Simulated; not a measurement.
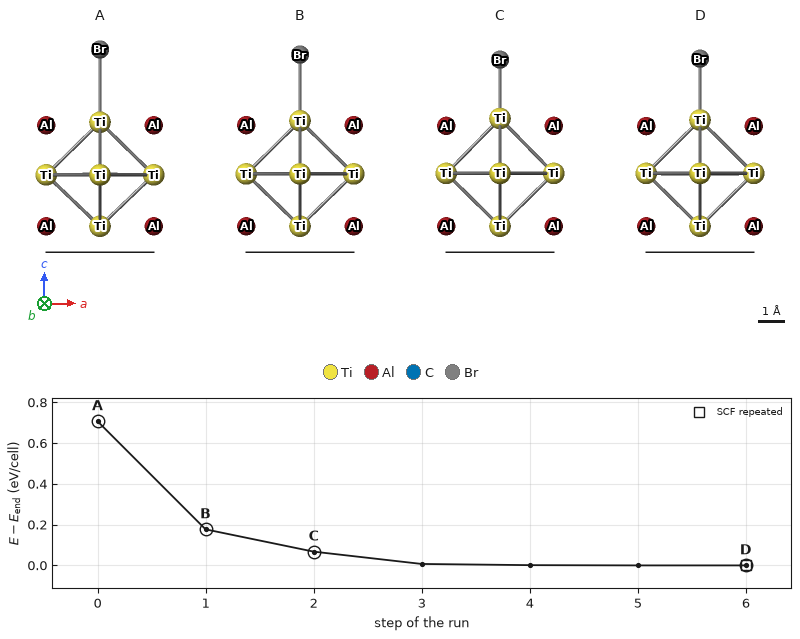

Frames of a constrained relaxation of a slab of composition Ti₄Al₂CBr (cut from the Pm-3m phase), marked on the history of the run. The picture is a ball-and-stick view of the 1 × 2 repeat of the cell, outlined in the plane, without the vacuum, seen along the b axis.

Case: Br put at a top Ti site. The slab is the (1 0 0) face of Ti3AlC with Br on it. 2 atoms are held fixed.

The calculation used DFT PBEsol, scalar-relativistic, plane waves, PAW.

Input file:
```yaml
crystal:
  lattice:
    - [4.1408350556, 0.0, 0.0]
    - [0.0, 4.1408350556, 0.0]
    - [0.0, 0.0, 23.1408350556]
  atoms:
    - { symbol: Ti, position: [0.5, 0.5, 0.3673160446] }
    - { symbol: Al, position: [0.0, 0.0, 0.3673160446] }
    - { symbol: Ti, position: [0.5, 0.0, 0.4529165289] }
    - { symbol: Ti, position: [0.0, 0.5, 0.4529165289] }
    - { symbol: C, position: [0.5, 0.5, 0.4539212235] }
    - { symbol: Ti, position: [0.5, 0.5, 0.5405593373] }
    - { symbol: Al, position: [0.0, 0.0, 0.5354321617] }
    - { symbol: Br, position: [0.5, 0.5, 0.6615575637] }
basis:
  ecutwfc: 420
kpoints:
  mp_grid: { grid: [7, 7, 1] }
hamiltonian:
  xc: pbesol
scf:
  occupations: { method: gaussian, width: 0.1 }
output:
  forces: true
  eigenvalues: true
  write_density: true
  write_potential: true
  elf: true
  volumetric_format: npy
relax:
  adjacent_minimum: "off"
  f_tol: 0.03
  max_steps: 70
  constraints: [{ sites: [0, 1] }]
efield:
  axis: 3
  dipole_correction: true
  ramp_width: 0.04
```

Run as
```bash
dft run input.yaml --threads 1 --pin off --max-ram 2560MiB --backend cpu --events-out ev --progress --plain --runs-dir out
```

> Describe the path.

Br8 moves most: 0.35 Å along the normal (−c). By element the largest moves are Br 0.35 Å, Ti 0.09 Å, Al 0.03 Å, C 0.01 Å. The lattice vectors keep their values. Near-neighbour distances that change, for instance: Ti6–Br8 2.800 → 2.362 Å, C5–Ti6 2.005 → 2.080 Å, Ti3–Al7 2.817 → 2.758 Å, Ti1–Ti3 2.865 → 2.904 Å. After 5 accepted moves (6 points after the start) the energy has fallen by 0.708 eV per cell of the calculation. The largest force component left free by the constraints goes from 2.6 to 0.004 eV/Å. 1 step only repeated the SCF at the same geometry. The run took 2.9 min on 1 thread of Intel(R) Xeon(R) Platinum 8259CL CPU @ 2.50GHz (Skylake/Cascade Lake) (shared host), peak memory 0.63 GiB. From step 0 to 1: Br8 moves most (0.19 Å), energy −0.531 eV per cell of the calculation. From step 1 to 2: Br8 moves most (0.19 Å), energy −0.109 eV per cell of the calculation. From step 2 to 6: Ti6 moves most (0.06 Å), energy −67.6 meV per cell of the calculation.

```tsv
step	E − E(0), meV/atom	largest force component, eV/Å	note
0	0.00	2.5691	
1	-66.32	1.7142	
2	-79.99	1.5982	
3	-87.55	0.3367	
4	-88.28	0.1466	
5	-88.44	0.0040	
6	-88.44	0.0040	same geometry, SCF repeated
```

Limits of the set-up: the cell has an odd number of electrons but was run without spin polarisation; the periodic images lie only 4.1 Å apart, so the values are limited by the cell's size.
